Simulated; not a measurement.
## The band gap of CdSe, sorted by core time

**What was measured.** The band gap of CdSe (Cadmoselite) (P6_3mc) is reported as 1.84 eV at 2 K (a printed reference work). The runs below try to reproduce it.

It takes space group P6_3mc (No. 186, hexagonal). Conventional cell: a = 4.300 Å, b = 4.300 Å, c = 7.020 Å, α = 90.00°, β = 90.00°, γ = 120.00°. Cd (site symmetry 3m) is surrounded by 4 Se at 2.61 to 2.70 Å. Around Se (site symmetry 3m) lie 4 Cd at 2.61 to 2.70 Å.

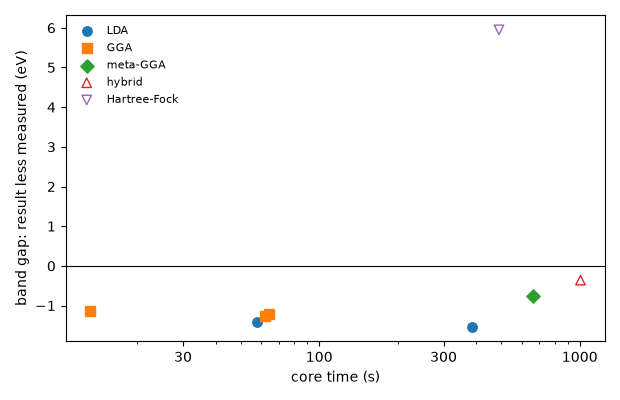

Miss against cost for the timed runs; open symbols mark coarse meshes.

```tsv
rung	level	program and potentials	cutoff (eV)	k mesh	smearing	spin	core time	chip	band gap (eV)	miss (eV)	notes
GGA	PBE	unnamed code, built-in PAW large core	420	7 × 7 × 4	fermi-dirac 0.05	off	13 s	Intel Xeon 6975P-C Granite Rapids	0.71	-1.13	13 valence electrons an atom on average
LDA	LDA	unnamed code, built-in PAW	420	7 × 7 × 4	fermi-dirac 0.05	off	58 s	Intel Xeon Skylake/Cascade Lake	0.43	-1.41	potentials made for PBE, which the program adapts in part; 18 valence electrons an atom on average
GGA	PBEsol	unnamed code, built-in PAW	420	7 × 7 × 4	fermi-dirac 0.05	off	62 s	Intel Xeon Skylake/Cascade Lake	0.58	-1.26	potentials made for PBE, which the program adapts in part; 18 valence electrons an atom on average
GGA	BLYP	unnamed code, built-in PAW	420	7 × 7 × 4	fermi-dirac 0.05	off	64 s	Intel Xeon Skylake/Cascade Lake	0.63	-1.21	potentials made for PBE, which the program adapts in part; 18 valence electrons an atom on average
LDA	LDA	unnamed code, built-in PAW	420	5 × 5 × 3	fermi-dirac 0.05	SOC, no magnetisation	6.4 min	Intel Xeon Skylake/Cascade Lake	0.31	-1.53	potentials made for PBE, which the program adapts in part; 18 valence electrons an atom on average
Hartree-Fock	HF	unnamed code, built-in PAW	420	4 × 4 × 2	fermi-dirac 0.05	off	8.2 min	Arm Neoverse V1	7.79	+5.95	coarse mesh; potentials made for PBE, which the program adapts in part; 18 valence electrons an atom on average
meta-GGA	r2SCAN	unnamed code, built-in PAW	500	5 × 5 × 3	fermi-dirac 0.05	SOC, no magnetisation	11 min	Intel Xeon Skylake/Cascade Lake	1.08	-0.76	potentials made for PBE, which the program adapts in part; 18 valence electrons an atom on average
hybrid	HSE03	unnamed code, built-in PAW	420	4 × 4 × 2	fermi-dirac 0.05	off	17 min	Intel Xeon Skylake/Cascade Lake	1.48	-0.36	coarse mesh; potentials made for PBE, which the program adapts in part; 18 valence electrons an atom on average
```

Times are single runs on shared hosts and different chips, so they are rough; meshes, cutoffs and the tasks' sizes weigh on the time. Task: band structure. Gaps are the least found on the k mesh or the band path, and a mesh can miss the band edges. Smearing widths are in eV. The cell comes from a database and isn't always the measured one. Meshes differ between rows, which moves values too. All levels ran on this one cell, unrelaxed unless noted. Meshes are those of the run's cell of 4 atoms unless a note names another. Misses use the values as printed. Runs on faulty files, with rough fits or with known faults for this quantity aren't shown.

By rung: LDA 0.43; LDA with SOC 0.31; GGA 0.58 to 0.71; meta-GGA with SOC 1.08; hybrid on coarse meshes 1.48; Hartree-Fock on coarse meshes 7.79 (eV). Measured: 1.84 eV at 2 K (a printed reference work). Closest, coarse meshes and atomic bases left aside, is r2SCAN (-0.76 eV). LDA and GGA gaps fall short mostly because these functionals lack the derivative discontinuity; the runs are for a static lattice, while measurements hold temperature and zero-point motion; rows without SOC leave out spin-orbit coupling, which moves the band edges where heavy atoms are present.
